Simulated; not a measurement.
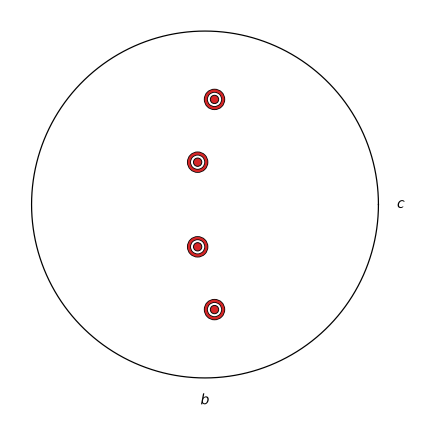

Stereographic projection: filled dots lie in the upper hemisphere, open rings in the lower. The a axis points at the viewer. The poles are all faces of one general form. Computed from the symmetry operations of a computed or model structure of composition Zn2SeS.

Name the crystal class.

-42m (D2d), order 8, tetragonal system: one −4 axis, two twofold axes, two mirror planes.

Which physical properties does it allow?

It is not centrosymmetric; not polar, but piezoelectricity is allowed; it is not chiral.

The PBE fixed-volume relaxation behind this (4 atoms in its input) took 46 s of wall time on one thread of Arm Neoverse V1. The host was shared, and the program was a development build.
